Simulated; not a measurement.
**Energy of AlNi along a shift of atoms along one path**

System: AlNi (I4/mmm, 4 atoms in the cell).
Method: DFT PBE, scalar-relativistic, plane waves, PAW, no spin polarisation.

The 8 runs differ only in the geometry, by a shift of atoms along one path in a fixed cell. The shift s is measured from run 5: Ni4 moves along the Cartesian direction (0.00, 0.00, 1.00), and Ni3 with it in fixed proportion. The structure derives from an entry of the Crystallography Open Database.

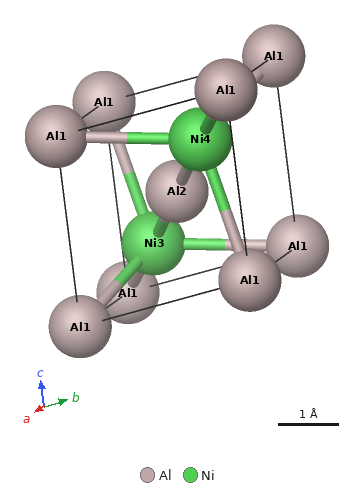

Figure 1. The structure of run 5 (ball-and-stick view of the cell of the calculation, seen slightly off an axis; atoms are numbered from 1 in the order of the input).

### Input of run 5
```yaml
crystal:
  lattice:
    - [-2.893083528, 0.0, -2.893083528]
    - [0.0, -2.893083528, -2.893083528]
    - [-2.893083528, -2.893083528, 0.0]
  atoms:
    - { symbol: Al, position: [0.0, 0.0, 0.0] }
    - { symbol: Al, position: [0.5, 0.5, 0.5] }
    - { symbol: Ni, position: [0.2577771692, 0.2577771692, 0.2422228308] }
    - { symbol: Ni, position: [0.7422228308, 0.7422228308, 0.7577771692] }
basis:
  ecutwfc: 420
kpoints:
  mp_grid: { grid: [18, 18, 18] }
hamiltonian:
  xc: pbe
scf:
  occupations: { method: gaussian, width: 0.15 }
output:
  forces: true
  stress: true
  eigenvalues: true
```

Command:
```bash
dft run input.yaml --threads 2 --pin off --max-ram 5120MiB --backend cpu --events-out ev --progress --plain --runs-dir out
```

Run 6 differs from it as follows:
```diff
-    - { symbol: Ni, position: [0.2577771692, 0.2577771692, 0.2422228308] }
-    - { symbol: Ni, position: [0.7422228308, 0.7422228308, 0.7577771692] }
+    - { symbol: Ni, position: [0.2629619486, 0.2629619486, 0.2370380514] }
+    - { symbol: Ni, position: [0.7370380514, 0.7370380514, 0.7629619486] }
```

### Results, with one run withheld

```csv
run,shift s of Ni4 (Å),"free energy per atom, from the lowest run given (meV)",pressure (GPa),force along the path (eV/Å)
1,−0.1650,21.60,1.40,1.551
2,−0.1050,4.91,0.35,0.709
3,−0.0300,0.00,0.03,−0.172
4,−0.0150,0.97,0.09,−0.346
5,0.0000,2.60,0.20,−0.524
6,0.0300,?,?,?
7,0.0450,11.68,0.78,−1.104
8,0.0600,16.22,1.07,−1.320
```

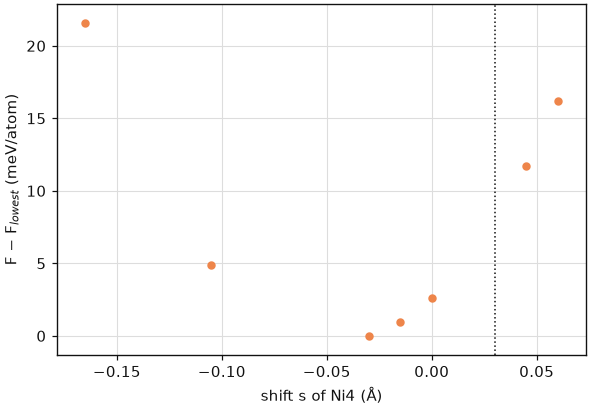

Figure 2. Free energy per atom of the runs given; the dotted line marks run 6.

What should run 6 give?

A cubic polynomial in the coordinate, fitted to the 7 runs given, misses them by at most 0.10 meV per atom. With x = s + 0.0300, it reads F = −0.093434 + 46.778 x + 1505 x² − 230.03 x³ (meV per atom). At run 6 it gives 8.08 meV per atom, and the run itself gives 7.93. The slope of the fit gives a force −dF/ds of −0.900 eV/Å along the path (summed over the atoms that move), and the printed forces give −0.901 eV/Å. The fit has its minimum at s = −0.0455 Å.

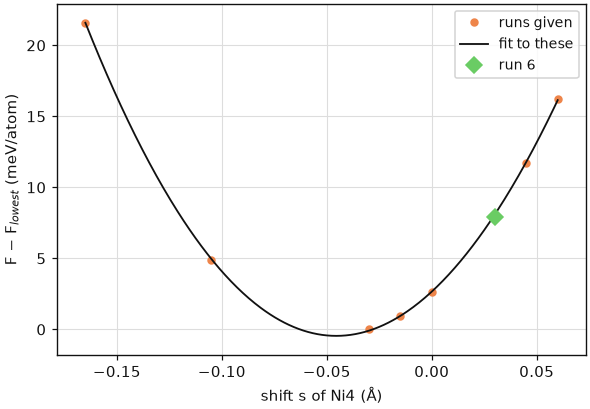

Figure 3. The fit and the withheld run.

### Output, shortened to warnings, some set-up lines, iterations and results (run 6)
```
Basis set: ecut = 420 eV, 941 PW (Γ), exchange–correlation on 60×60×60 points (8 copies of the dense FFT grid, shifted against one another)
Symmetry: 16 space group operations
k-points: 480 of 5832
Initial density: superposition of atomic densities (neutral atoms: chi_scale 0, normalization atom), corrected by the library's trained network
[...]
SCF iter   1: F=—  HF=-12757.037783 eV  |F-HF|=—  |Δ(HF+E_count)|=         —  Δρ=1.57e-3  dr2=6.54e-4  ethr=1.77e-3  ⟨swp⟩=5.2  Hψ=53438  notcnv=0
SCF iter   2: F=—  HF=-12757.037616 eV  |F-HF|=—  |Δ(HF+E_count)|=   1.67e-4  Δρ=8.07e-4  dr2=1.92e-4  ethr=1.56e-6  ⟨swp⟩=2.1  Hψ=22990  notcnv=0
SCF iter   3: F=—  HF=-12757.037668 eV  |F-HF|=—  |Δ(HF+E_count)|=   5.21e-5  Δρ=1.46e-4  dr2=5.59e-6  ethr=4.57e-7  ⟨swp⟩=2.2  Hψ=17895  notcnv=0
SCF iter   4: F=—  HF=-12757.037645 eV  |F-HF|=—  |Δ(HF+E_count)|=   2.38e-5  Δρ=5.19e-5  dr2=1.39e-6  ethr=1.33e-8  ⟨swp⟩=2.7  Hψ=21648  notcnv=0
SCF iter   5: F=—  HF=-12757.037644 eV  |F-HF|=—  |Δ(HF+E_count)|=   2.58e-7  Δρ=4.07e-5  dr2=4.42e-7  ethr=3.31e-9  ⟨swp⟩=2.0  Hψ=16958  notcnv=0
SCF iter   6: F=-12757.037644 eV  HF=-12757.037644 eV  |F-HF|=7.23e-8  |Δ(HF+E_count)|=   7.06e-8  Δρ=1.72e-5  dr2=7.60e-8  ethr=2.38e-10  ⟨swp⟩=4.1  Hψ=50437  notcnv=0
SCF 1 converged in 6 iterations: F = -12757.037644 eV  dr2 = 7.60e-8
SCF converged after 6 iterations
Free energy (F): -12757.037644 eV
Harris-Foulkes:  -12757.037644 eV  (|F-HF|=7.23e-8)
Internal energy: -12757.019069 eV  (E = F + TS)
E sigma→0 (E₀):  -12757.028357 eV
Entropy (-TS):   -0.018575 eV (-4.644 meV/atom)
Fermi energy:    13.765720 eV
--- Per-component energies (eV) ---
  E_band       = -680.108652
  E_kinetic    = 621.335854
  E_local      = -8939.111603  (includes V_loc(G=0)·N_el)
  E_nonlocal   = 1295.524062
  E_hartree    = 3846.582898
  E_xc         = -252.207579
  E_vxc        = -280.795839  (∫ρ·V_xc dr)
  E_paw        = -4200.780470  (= ΣΔE_a)
  E_vpaw       = -1070.199497  (= ΣTr[D̂ρ^β])
  E_aug_tail   = 0.000930  (compensation charges beyond the density's cutoff)
  E_ewald      = -5128.363162
  E_smearing   = -0.018575  (= −TS)
  E_closure    = 0.000000  (closes the sum)
  Σ components = -12757.037644   (vs F -12757.037644, Δ=0.00e0)
--- Forces (eV/Å), atoms counted from 1 ---
  atom   1  Al     0.00000000    -0.00000000     0.00000000
  atom   2  Al     0.00000000     0.00000000     0.00000000
  atom   3  Ni     0.00000000     0.00000000     0.45051619
  atom   4  Ni     0.00000000     0.00000000    -0.45051619
  max |Σ_I F_I| component: 1.11e-16 eV/Å
--- Stress (GPa, compression-positive) ---
        0.337416       0.000000       0.000000
        0.000000       0.337416       0.000000
       -0.000000       0.000000       0.956395
  P = ⅓ Tr σ = 0.5437 GPa (5.437 kbar)
```

Notes: The run has no spin polarisation, so a magnetic state may lie lower.

Timing: 8 timed runs behind this (PBE single point; inputs of 4 atoms) needed 9.6 to 10 s of wall time each (median 9.9 s), on 2 threads of Arm Neoverse V2. The hosts were shared, so the times are rough. The program was a development build.
